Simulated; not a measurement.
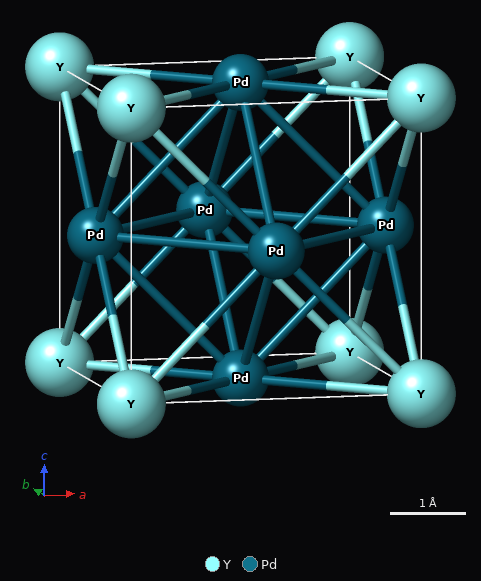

Normal modes of a crystal of YPd₃, space group Pm-3m (No. 221), at the zone centre. The picture is a ball-and-stick view of the cell of the calculation, seen slightly off an axis.

Computed with DFT LDA, scalar-relativistic, plane waves, PAW. Set-up: plane-wave cutoff 420 eV; k-point mesh 10 × 10 × 10; occupations fermi dirac; smearing width 0.15 eV; no spin polarisation.

The frequencies depend somewhat on the k-mesh and the smearing.

**Which optical modes does it have, at what frequencies, and is it stable there?**

The calculation's cell holds 4 atoms, so there are 9 optical modes, in 3 levels. The optical modes span 2T₁u + T₂u. No level is unstable.

| level | symmetry | frequency (cm⁻¹) | activity |
| --- | --- | --- | --- |
| 1 | T₁u | 133 | infrared-active |
| 2 | T₂u | 143 | silent |
| 3 | T₁u | 199 | infrared-active |

In this calculation the crystal has no gap, so free carriers would screen its infrared response.

The modes drawn as arrows (one member of each degenerate set):

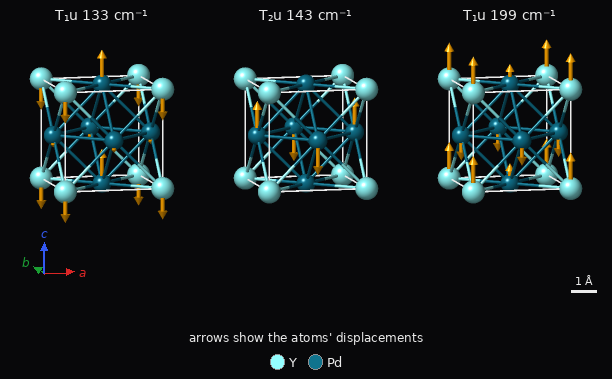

A run of the LDA phonon calculation behind this needed 4 min (wall time) on one thread of Arm Neoverse V1, with a peak memory of 1.6 GiB. The command was `dft run input.yaml --threads 1 --pin off --max-ram 3072MiB --backend cpu --events-out ev --progress --plain --runs-dir out`. The host was shared, so the time is rough. The program was a development build.
